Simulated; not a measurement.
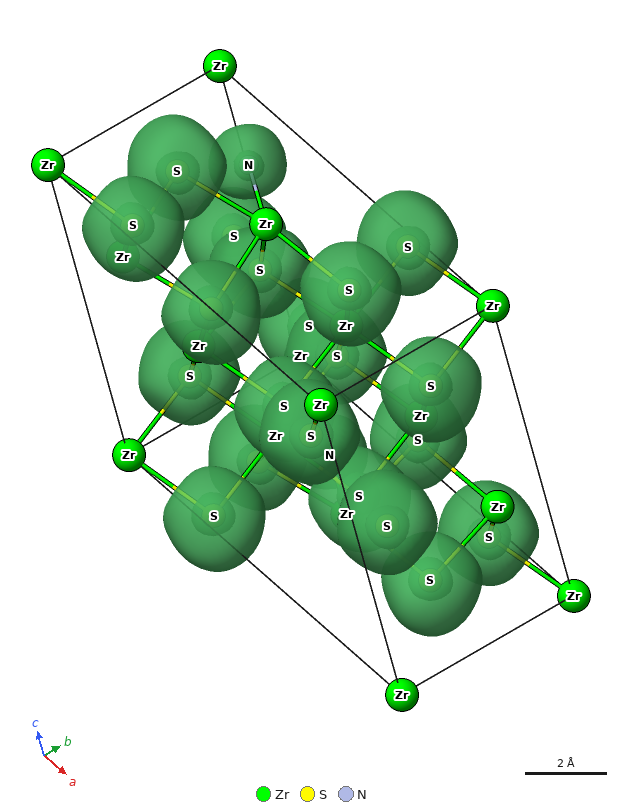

Zr₈S₁₆N (cell with a defect). Isosurface of the electron localisation function at 0.7 (green), seen slightly off an axis. Only the valence region is drawn (cores and ρ < 0.01 e/Å³ removed). Sticks mark near contacts.

Spin-polarised.

Computed with an electronic-structure code, DFT PBE, scalar-relativistic, plane waves, PAW.

Core electrons are frozen (PAW), and the valence fields are smoothed inside the atomic spheres.

**Identify the bonds, lone pairs and shells in this picture.**

The surface consists of one region wrapped around N (its valence shell) and 16 regions wrapped around S (the valence shell of each), counted in one cell of 25 atoms. Regions shared between cells count once.

Values along the shortest contacts:
Zr–N (2.38 Å): the ELF peaks at about 0.85 in the valence shell of N, 0.7 Å from its nucleus, and drops to about 0.15 between the two atoms (no shared electron pair shows on this line). Zr–S (2.53 Å): the ELF peaks at about 0.85 in the valence shell of S, 0.8 Å from its nucleus, and is about 0.40 at the midpoint.

**Which magnetic arrangement did the calculation end in?**

A single local moment; site moments N: +1.9 μB in one cell of 25 atoms, with smaller moments on other sites: S (up to +0.09 μB).

Timing: a run of the PBE relaxation behind this (25 atoms in its input) took 8.9 min of wall time on 4 threads of Arm Neoverse V1, with a peak memory of 1.9 GiB. Launch command: `dft run input.yaml --threads 4 --pin off --max-ram 8192MiB --backend cpu --events-out ev --progress --plain --runs-dir out`. The host was shared with other jobs. The program was a development build.
